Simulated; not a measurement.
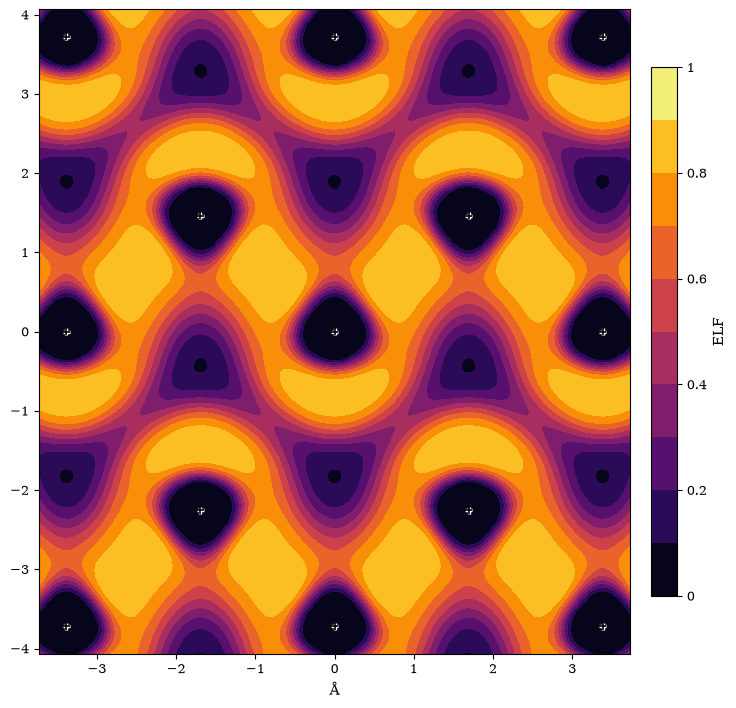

The electron localisation function on a plane through atoms (crosses mark nuclei in the plane).

Method: DFT PBEsol, scalar-relativistic, plane waves, PAW.

Candidates:
A. AlCu, a = 3.00 Å, b = 3.00 Å, c = 3.00 Å, α = 90.00°, β = 90.00°, γ = 90.00°. Space group Pm-3m; a cell that goes back to a database of computed crystals (as listed there, or changed since), not necessarily the ambient phase; computed pressure about −5 GPa in this cell; computed without spin polarisation.
B. P, a = 3.38 Å, b = 5.03 Å, c = 3.72 Å, α = 90.00°, β = 90.00°, γ = 90.00°. Space group Imma; a cell that goes back to a database of computed crystals (as listed there, or changed since), not necessarily the ambient phase; not relaxed (largest force 0.4 eV/Å).

**Which candidate gave the map?**

Candidate B: P on the (010) plane of the conventional cell, which holds P. P–P (2.24 Å): the ELF peaks at about 0.90 between the atoms.

Run times: of two timed runs behind this (PBEsol single point; inputs of 2 atoms), the shorter took 7.9 s of wall time and the longer 14 s, on one thread of AMD EPYC 7R43 (Zen 3) or Intel Xeon Platinum 8488C (Sapphire Rapids). The hosts were shared with other jobs. The program was a development build.
